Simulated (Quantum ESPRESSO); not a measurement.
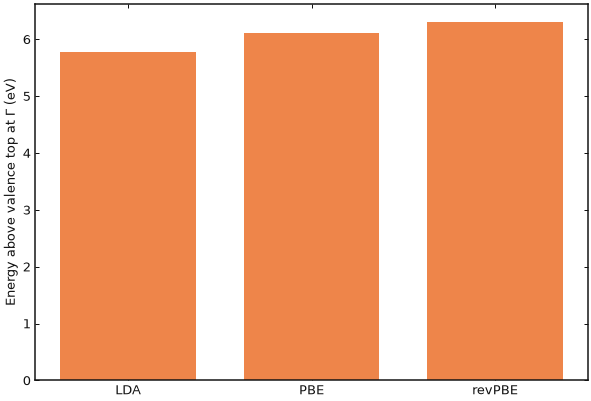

Lowest conduction level at Γ, counted from the valence-band top at Γ, by several methods on one cell of rocksalt LiCl, space group Fm-3m (No. 225), 2 atoms in the primitive cell; cubic a = 5.197 Å. All runs are without spin-orbit coupling and carry no moments.

| method | program | Γ (eV) |
| --- | --- | --- |
| LDA | Quantum ESPRESSO | 5.77 |
| PBE | Quantum ESPRESSO | 6.11 |
| revPBE | Quantum ESPRESSO | 6.31 |

One method is left out: r2SCAN. Predict its row. It was run as: r2SCAN, SG15 PBE 1.2, 7×7×7 k mesh, 952 eV cutoff, Fermi-Dirac smearing of 0.05 eV (Quantum ESPRESSO 7.5).

Answer. A meta-GGA of this kind opens the gap over the LDA and GGA values shown, the highest of which is 6.31 eV (revPBE) at Γ. r2SCAN gives 6.90 eV at Γ, which is +0.79 eV from PBE at Γ.

How do the methods rank at Γ?

Answer. From low to high: LDA 5.77, PBE 6.11, revPBE 6.31, r2SCAN 6.90 eV.

Settings. LDA: PseudoDojo 0.4.1 SR LDA standard, 9×9×9 k mesh, 1007 eV cutoff, Fermi-Dirac smearing of 0.05 eV (Quantum ESPRESSO 7.5). PBE: SSSP 1.3 efficiency PBE, 9×9×9 k mesh, 748 eV cutoff, Fermi-Dirac smearing of 0.05 eV (Quantum ESPRESSO 7.5). revPBE: revPBE with D3 dispersion, JTH 2.0 LDA, 9×9×9 k mesh, 490 eV cutoff, Gaussian smearing of 0.1 eV (Quantum ESPRESSO).

These are four of the 7 methods that were run on this cell. LDA, GGA and most meta-GGA functionals understate gaps. revPBE and r2SCAN: the potentials were made for another functional. r2SCAN: this potential file gives levels or pressures that part from those of other sets.

Wall times with 2 atoms in the input: revPBE+D3 single point, 5.7 s on one thread; LDA single point, 9.7 s on one thread; PBE single point, 17 s on one thread; r2SCAN single point, 87 s on 2 MPI ranks. They ran on various Arm Neoverse and Intel Xeon processors. Launch command of the longest: `OMP_NUM_THREADS=1 mpirun -n 2 pw.x -nk 2 -in pw.in > pw.out`. The times give a sense of scale, and aren't a controlled comparison. The hosts were shared with other jobs, which can slow a run.
